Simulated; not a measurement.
System: SiC, space group F-43m (No. 216).

The given structure:
```
Si C
1.0
     0.00000    2.17900    2.17900
     2.17900    0.00000    2.17900
     2.17900    2.17900    0.00000
Si C
1 1
Direct
  0.00000 0.00000 0.00000
  0.25000 0.25000 0.25000
```

Method: volume and cell lengths of one structure relaxed by several density functionals; plane waves with PAW datasets, Γ-centred k mesh. All runs: no spin polarisation.

- occupations: Gaussian
- smearing width: 0.02 eV

The space group named is that of the starting cell.

What does the calculation give for the volume by functional? The cases: PBE+D3(BJ); LDA; PBE.

LDA gives 10.141 Å³/atom, PBE+D3(BJ) 10.280 Å³/atom and PBE 10.502 Å³/atom. The gap on the k mesh, in eV, is 1.354 for PBE+D3(BJ), 1.300 for LDA and 1.373 for PBE.

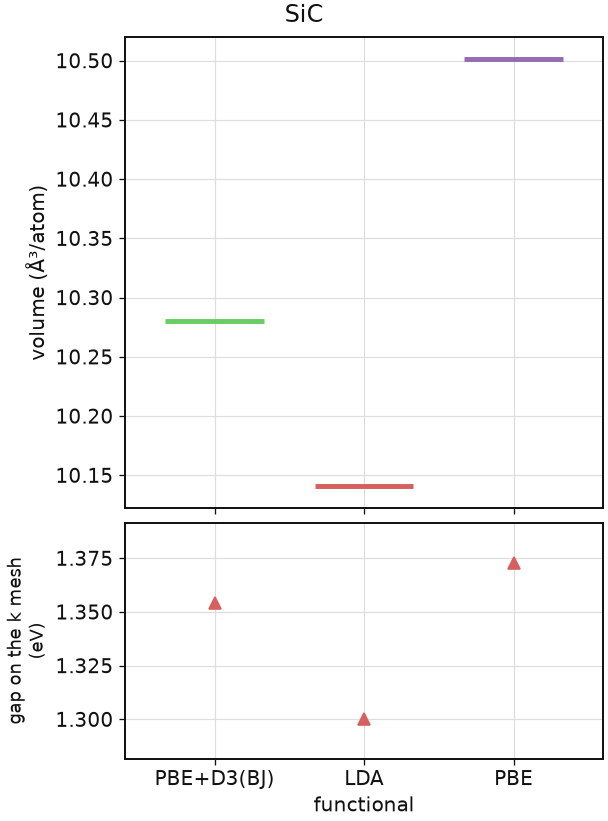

Cost: 3 of the runs behind this (inputs of 2 atoms) took 6.9 to 7.8 s of wall time each, on 1 to 2 threads of Arm Neoverse V2 or Intel Xeon Platinum 8259CL (Skylake/Cascade Lake). The hosts were shared, so the times are rough. The program was a development build.
